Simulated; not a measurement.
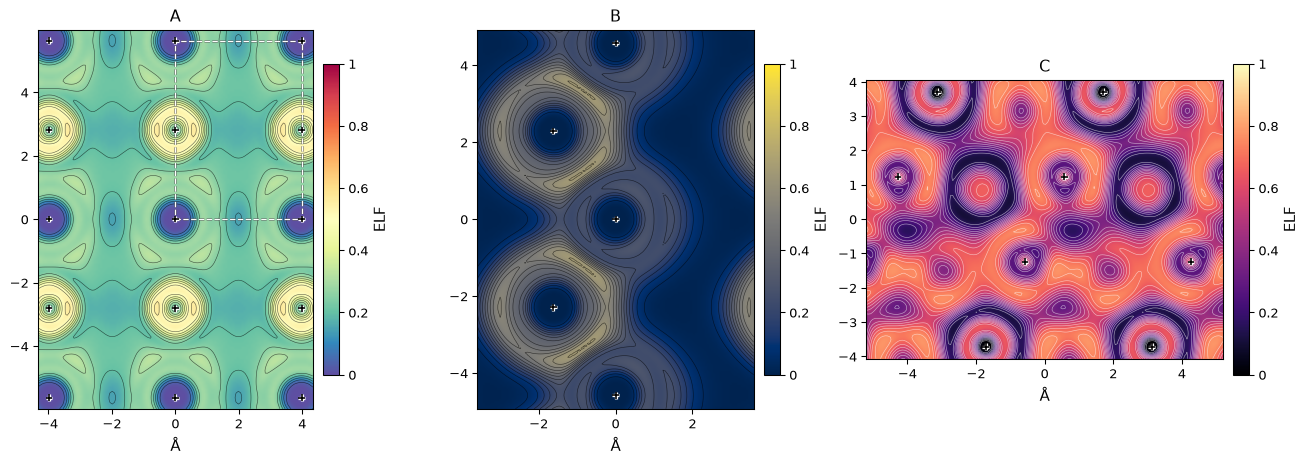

The ELF of 3 systems, each on a plane through atoms (crosses mark nuclei in the plane).

Computed with an electronic-structure code, DFT, PBEsol, PAW with the program's default frozen-core files, scalar-relativistic.

System 1: InSb, the (101) plane of the conventional cell. Space group F-43m.

System 2: TiSi$_{2}$, the (11̄0) plane of the conventional cell. Space group P-1; changed on purpose from its base cell (equal xy, yz and zx shear strains of +2 %, PAW files); computed without spin polarisation.

System 3: SnPd$_{3}$, the (101) plane of the conventional cell. Space group Pm-3m.

```
Sn Pd
1.0
     3.98018    0.00000    0.00000
     0.00000    3.98018    0.00000
     0.00000    0.00000    3.98018
Sn Pd
1 3
Direct
  0.00000 0.00000 0.00000
  0.50000 0.50000 0.00000
  0.00000 0.50000 0.50000
  0.50000 0.00000 0.50000
```

Which map belongs to which system?

Answer. Panel A is system 3, SnPd$_{3}$: the plane holds Sn and Pd. Sn–Pd (2.81 Å): the ELF is about 0.25 at the midpoint; no localised pair shows between them. Panel B is system 1, InSb: the plane holds In and Sb. In–Sb (2.81 Å): the ELF peaks at about 0.65 between the atoms. Panel C is system 2, TiSi$_{2}$: the plane holds Ti and Si.

Timing: 3 timed runs behind this (inputs of 2 to 6 atoms) took 8.3 to 27 s of wall time each, on 1 to 2 threads of Arm Neoverse V1. Launch command of the longest: `dft run input.yaml --threads 2 --pin off --max-ram 8192MiB --backend cpu --events-out ev --progress --plain --runs-dir out`. The hosts were shared with other jobs. The program was a development build.
